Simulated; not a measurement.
System: HgSe.

The calculation's input:

```
crystal:
  lattice:
    - [0.0, 3.039, 3.039]
    - [3.039, 0.0, 3.039]
    - [3.039, 3.039, 0.0]
  atoms:
    - { symbol: Hg, position: [0.005278, -0.008252, 0.010927] }
    - { symbol: Se, position: [0.75446, 0.734836, 0.760528] }
hamiltonian:
  xc: pbe
  pseudopotentials: { kind: paw }
kpoints:
  mp_grid: { grid: [8, 8, 8] }
scf:
  occupations: { method: fermi_dirac, width: 0.05 }
output:
  forces: true
  stress: true
  eigenvalues: true
  write_density: true
  write_potential: true
  elf: true
  volumetric_format: npy
```

Command:

```sh
dft run input.yaml --threads 1 --pin off --max-ram 2560MiB --backend cpu --events-out ev --progress --plain --runs-dir out
```

Below, planes, directions and counts refer to the conventional cell (a = 7.44 Å, b = 4.30 Å, c = 4.30 Å, α = 90.00°, β = 125.26°, γ = 90.00°).

Space group Cm (the run itself found P1); changed on purpose from its base cell (atoms moved at random by about 0.05 A); computed pressure about 5 GPa in this cell.

All numbers below come from Kohn-Sham DFT of a periodic cell, PBE, built-in PAW.

Predict the valence pseudo-density and electron localisation function between the atoms.

Hg–Se (2.61 Å): ρ is about 0.45 e/Å³ halfway; the ELF is about 0.35 at the midpoint and 0.25 at its lowest between the atoms.

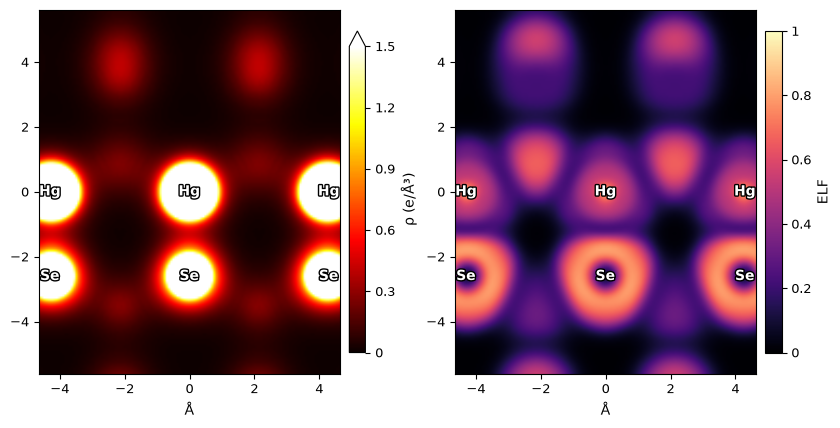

Computed valence pseudo-density and electron localisation function on the (101) plane of the conventional cell, in this order. 

Core electrons are frozen (PAW), and the valence fields are smoothed inside the atomic spheres.

Timing: a run of the PBE single point behind this (2 atoms in its input) took 24 s on one thread of Intel Xeon at 2.3 GHz, with a peak memory of 0.59 GiB. The host was shared, and the program was a development build.
